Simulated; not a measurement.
System: SiO2.

```
Si O
1.0
     5.62894    0.00000    0.00000
     0.00000    5.62894    0.00000
     0.00000    0.00000   11.28399
Si O
8 16
Direct
  0.14128 0.75000 0.12500
  0.64128 0.25000 0.62500
  0.25000 0.64128 0.37500
  0.75000 0.14128 0.87500
  0.75000 0.35872 0.37500
  0.25000 0.85872 0.87500
  0.85872 0.25000 0.12500
  0.35872 0.75000 0.62500
  0.00000 0.50000 0.13479
  0.50000 0.00000 0.63479
  0.71416 0.21416 0.25000
  0.21416 0.71416 0.75000
  0.28584 0.78584 0.25000
  0.78584 0.28584 0.75000
  0.00000 0.00000 0.11521
  0.50000 0.50000 0.61521
  0.00000 0.00000 0.88479
  0.50000 0.50000 0.38479
  0.00000 0.50000 0.36521
  0.50000 0.00000 0.86521
  0.71416 0.28584 0.00000
  0.21416 0.78584 0.50000
  0.28584 0.71416 0.00000
  0.78584 0.21416 0.50000
```

Space group I4₁22; a cell that goes back to a database of computed crystals (as listed there, or changed since), not necessarily the ambient phase.

Level of theory: Kohn-Sham DFT of a periodic cell, PBE with D3(BJ)-ATM, built-in PAW.

### What will maps of the valence pseudo-density and electron localisation function show?

Si–O (1.62 Å): ρ is about 1.2 e/Å³ halfway; the ELF peaks at about 0.85 between the atoms: a short, strongly polar bond.

### Does the calculation give a band gap?

It is gapped, with a Kohn–Sham gap of 4.8 eV on the k-point mesh, an upper bound to the gap of this method.

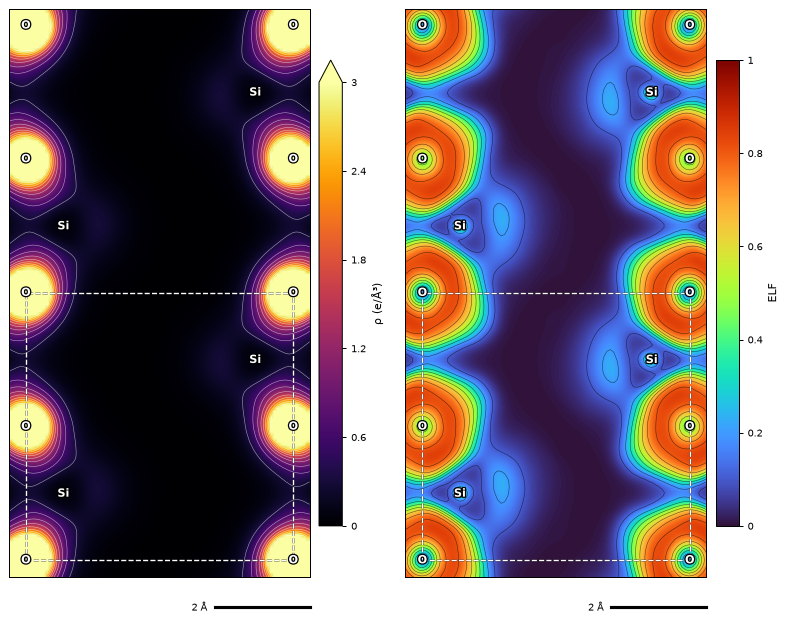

Computed valence pseudo-density and electron localisation function on the (001) plane of the conventional cell, in this order. 

The run behind this (12 atoms in its input) took 63 s of wall time on 4 threads of Arm Neoverse V2, with a peak memory of 0.62 GiB. Command: `dft run input.yaml --threads 4 --pin off --max-ram 11264MiB --backend cpu --events-out ev --progress --plain --runs-dir out`. The host was shared with other jobs. The program was a development build.
